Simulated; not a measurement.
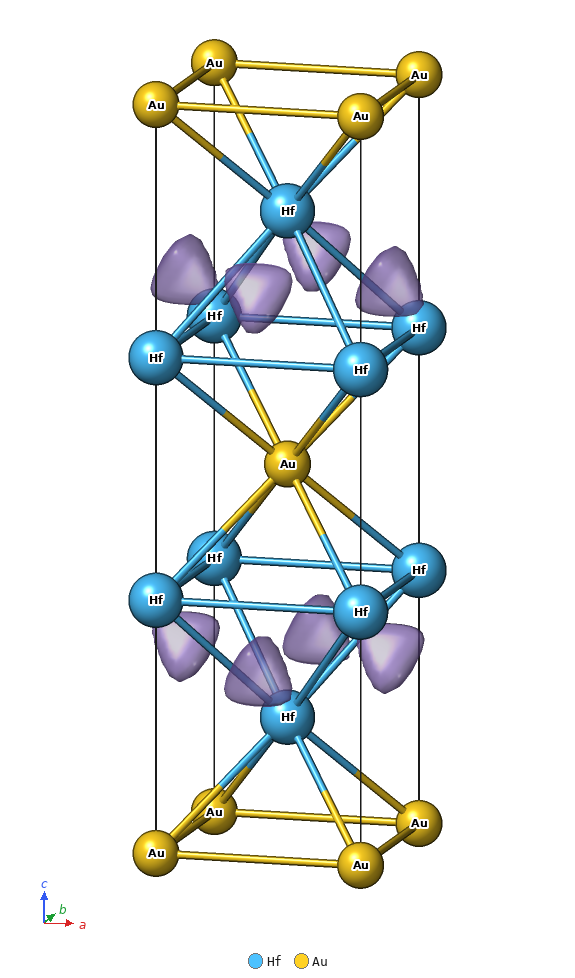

Hf₂Au. Isosurface of the electron localisation function at 0.65 (purple), seen slightly off an axis. Only the valence region is drawn (cores and ρ < 0.01 e/Å³ removed). Sticks mark near contacts.

Space group I4/mmm; computed without spin polarisation.

The calculation used an electronic-structure code, DFT PBEsol, scalar-relativistic, plane waves, PAW.

In a PAW calculation such maps are meaningful between the atoms, not at the nuclei.

> Where are the electrons localised?

At this value the surface marks out four pockets between the atoms, centred on no nucleus (multi-centre or interstitial), counted in one cell of 6 atoms. Any copies at cell faces, edges or corners count once. Profiles from the grid: Hf–Au (2.94 Å): the ELF is about 0.30 at the midpoint; no shared electron pair shows on this line. Hf–Hf (3.05 Å): the ELF is about 0.25 at the midpoint; no shared electron pair shows on this line.

A run of the PBEsol cell relaxation behind this (3 atoms in its input) took 9.7 min on one thread of AMD EPYC 7R43 (Zen 3). The host was shared, so the time is rough. The program was a development build.
